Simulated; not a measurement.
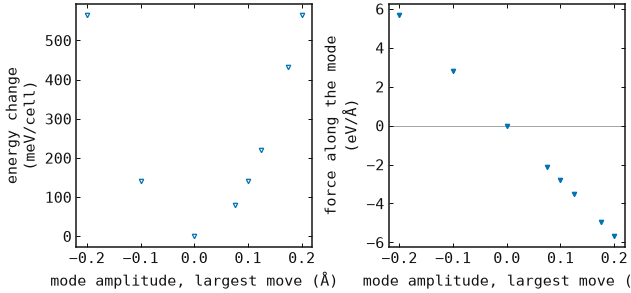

The plot gives the computed energy change and force along the mode against mode amplitude for In₂O₃, space group R-3c (No. 167).

Starting cell:
```xyz
10
Lattice="2.7539 1.5900 4.8534 -2.7539 1.5900 4.8534 0.0000 -3.1800 4.8534" Properties=species:S:1:pos:R:3 pbc="T T T"
In    0.0000    0.0000    5.1990
In    0.0000    0.0000    2.0811
In    0.0000    0.0000    9.3612
In    0.0000    0.0000   12.4792
O    -1.1204    1.5900    8.4935
O    -0.8167   -1.7653    8.4935
O     1.9372    0.1753    8.4935
O     1.1204   -1.5900    6.0668
O     0.8167    1.7653    6.0668
O    -1.9372   -0.1753    6.0668
```

Displacement pattern for amplitude 1 (x, y, z for each atom, in the order of the cell):
| atom | x | y | z |
| --- | --- | --- | --- |
| In1 | 0.00 | 0.00 | 1.00 |
| In2 | 0.00 | 0.00 | 1.00 |
| In3 | 0.00 | 0.00 | −1.00 |
| In4 | 0.00 | 0.00 | −1.00 |
| O5 | 0.00 | 0.28 | 0.13 |
| O6 | −0.25 | −0.14 | 0.13 |
| O7 | 0.25 | −0.14 | 0.13 |
| O8 | 0.00 | −0.28 | −0.13 |
| O9 | 0.25 | 0.14 | −0.13 |
| O10 | −0.25 | 0.14 | −0.13 |

Method: a normal mode of the cell frozen into a crystal at growing amplitude, by plane-wave density functional theory with PAW datasets, free energies less that of the undisturbed cell; scalar-relativistic. Level: r2SCAN, no spin polarisation.

- wave cutoff: 500 eV
- k mesh: 6×6×6
- occupations: Gaussian
- smearing width: 0.05 eV
- k shift: (0, 0, 0) (mesh steps)
- start: relaxed

The points at mode amplitude −0.15, −0.05, 0.1 and 0.2 follow from computed ones by symmetry.

The points at mode amplitude −0.150 Å, −0.050 Å, 0.025 Å, 0.050 Å and 0.150 Å are left out of the plot. What values does the calculation give there?

```
mode amplitude, largest move (Å)  energy change (meV/cell)  force along the mode (eV/Å)
                          -0.150                     317.0                          4.2
                          -0.050                      35.1                          1.4
                           0.025                       8.8                         -0.7
                           0.050                      35.1                         -1.4
                           0.150                     317.0                         -4.2
```

Time and hardware: 9 of the runs behind this (r2SCAN single point; inputs of 10 atoms) took 5 to 12 s of wall time each (median 5.4 s), on 2 threads of AMD EPYC 9R45 (Zen 5) or Intel Xeon Platinum 8488C (Sapphire Rapids). Launch command: `dft run input.yaml --threads 2 --pin off --max-ram 5120MiB --backend cpu --events-out ev --progress --plain --runs-dir out`. The hosts were shared, so the times are rough. The program was a development build.
